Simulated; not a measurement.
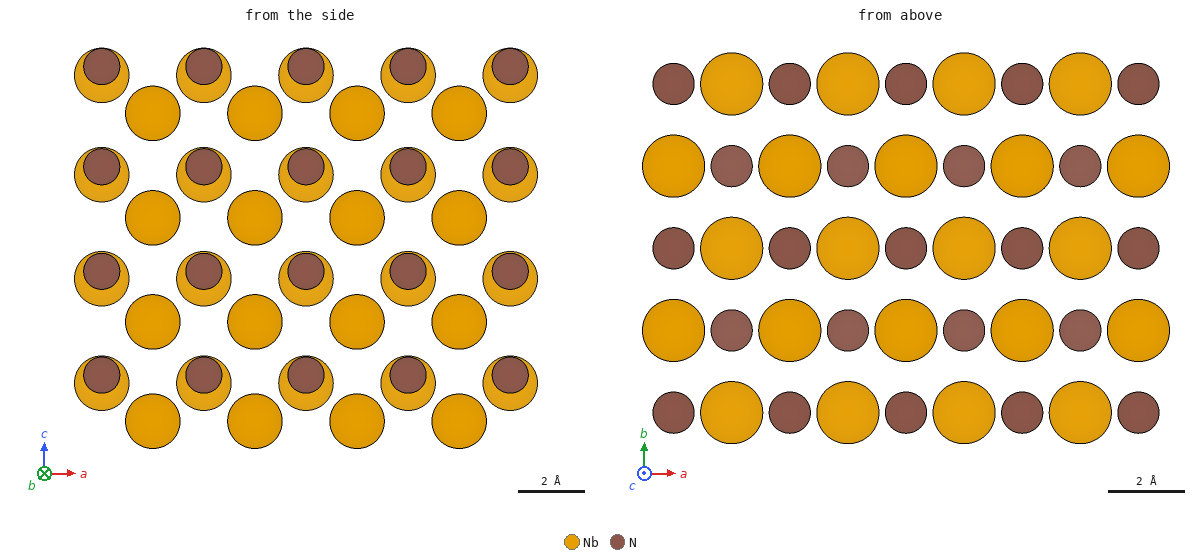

A spheres-only picture of a periodic slab, seen from the side and from above. The surface normal points up in side views; the vacuum is left out. 4×2 cells are drawn in the plane, with atoms at the edges repeated.

The cell holds 8 Nb, 8 N. The slab was cut from bulk NbN (Fm-3m).

Name the terminations.

The top face ends in N and Nb, the bottom face in N and Nb. The two faces are alike.

What is the thickness of the slab?

About 11 Å from the lowest to the highest atom.

How are the atomic planes stacked?

Eight planes: NbN / NbN / NbN / NbN / NbN / NbN / NbN / NbN.

On which plane does the slab lie?

(1 1 0).

Level of theory and settings: DFT PBEsol, scalar-relativistic, plane waves, PAW, plane waves up to 420 eV, an 11×8×1 k-point grid, Gaussian smearing of 0.1 eV, no spin polarisation.

What work functions does the calculation give?

3.69 eV on both faces.

The cell started as a structure based on an entry of the Crystallography Open Database, from which, or from its relaxed cell, a slab was cut. The atoms were relaxed in a fixed cell with the program, DFT PBEsol, scalar-relativistic, plane waves, PAW.

The PBEsol relaxation behind this (16 atoms in its input) took 8.5 min (wall time) on 2 threads of Arm Neoverse V2, with a peak memory of 1.1 GiB. Command: `dft run input.yaml --threads 2 --pin off --max-ram 5120MiB --backend cpu --events-out ev --progress --plain --runs-dir out`. The host was shared, so the time is rough. The program was a development build.
